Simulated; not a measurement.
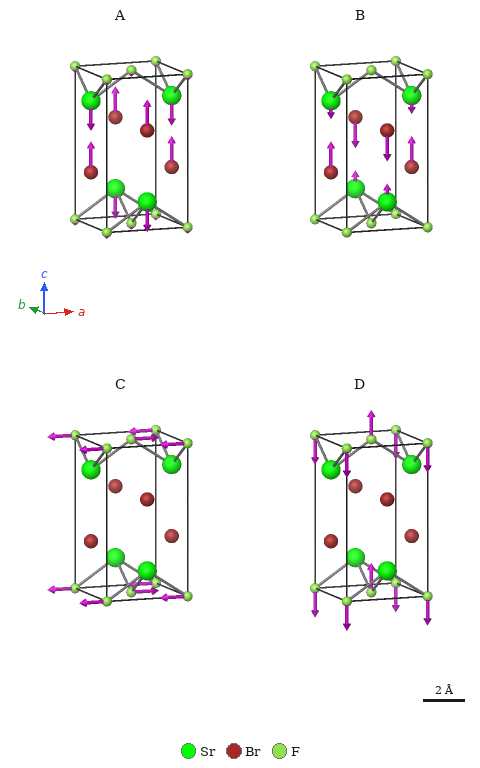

Four optical modes of solid SrBrF at the zone centre, in no order (one member of each degenerate set). The purple arrows give the relative displacements of the atoms. A ball-and-stick model of the cell of the calculation, seen slightly off an axis. Only the shorter bonds are drawn.

Theory: DFT PBE, scalar-relativistic, plane waves, PAW. Set-up: plane-wave cutoff 420 eV; k-point mesh 6 × 6 × 4; occupations gaussian; smearing width 0.05 eV; no spin polarisation.

Frequencies are those without the non-analytic (LO–TO) term.

Rank the modes by frequency, softest first.

A (86 cm⁻¹), B (98 cm⁻¹), D (214 cm⁻¹), C (262 cm⁻¹). A, A₂u: The Br sublattice moves against the Sr and F sublattices, along c; the kinetic energy is shared as Br 53 %, Sr 47 %. B, A₁g: The F atoms stay at rest; all motion is along c; atoms of one kind move against one another, with no net shift of any sublattice; of the bonds it mainly stretches Br–Sr, some lengthening while others shorten; the kinetic energy is shared as Br 83 %, Sr 17 %. D, B₁g: The Sr and Br atoms stay at rest; all motion is along c; atoms of one kind move against one another, with no net shift of their sublattice. C, E_g: The Sr and Br atoms hardly move; all motion is along a; atoms of one kind move against one another, with no net shift of their sublattice; it stretches short F–Sr bonds (2.53 Å); the kinetic energy is shared as F 99 %, Sr 1 %.

The PBE phonon run behind this took 53 s of wall time on 2 threads of Arm Neoverse V1, with a peak memory of 0.54 GiB. Launch command: `dft run input.yaml --threads 2 --pin off --max-ram 5120MiB --backend cpu --events-out ev --progress --plain --runs-dir out`. The host was shared, and the program was a development build.
